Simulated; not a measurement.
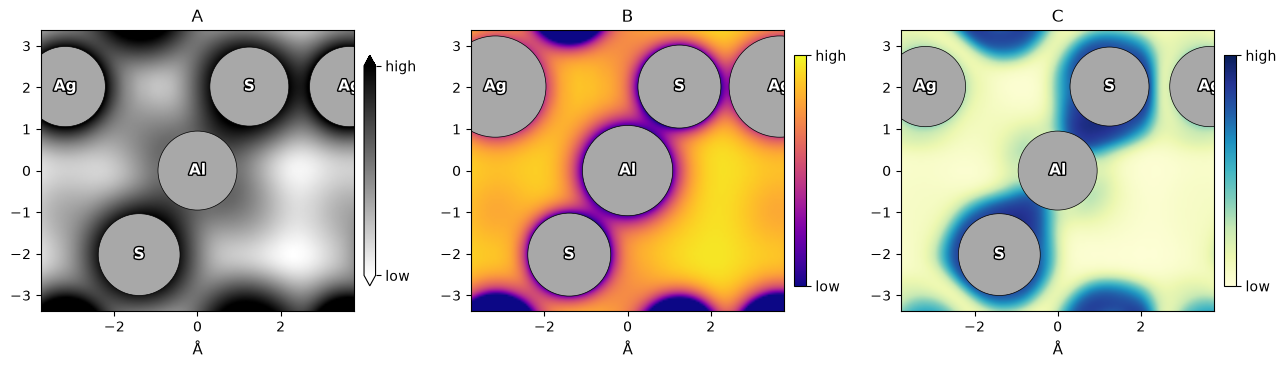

AlAgS$_{2}$: 3 fields on the (110) plane of the conventional cell, with unlabelled colour scales. Grey discs cover the atomic cores.

Space group P3m1; computed pressure about 2 GPa in this cell.

Theory: DFT PBE, scalar-relativistic, plane waves, PAW.

Match the panels to the quantities (electron localisation function, electrostatic potential energy of an electron and valence pseudo-density).

Answer. Panel A: valence pseudo-density. Panel B: electrostatic potential energy of an electron (low next to the atoms, rising into the space between them). Panel C: electron localisation function. From the grid: Al–S (2.37 Å): ρ is about 0.5 e/Å³ halfway; the ELF peaks at about 0.90 between the atoms. Ag–S (2.41 Å): the density is about 0.52 e/Å³ at the midpoint; the ELF peaks at about 0.90 in the valence shell of S, 0.8 Å from its nucleus, and is about 0.30 at the midpoint.

Time and hardware: the PBE relaxation behind this (4 atoms in its input) took 35 s of wall time on one thread of Arm Neoverse V1. The host was shared, so the time is rough. The program was a development build.
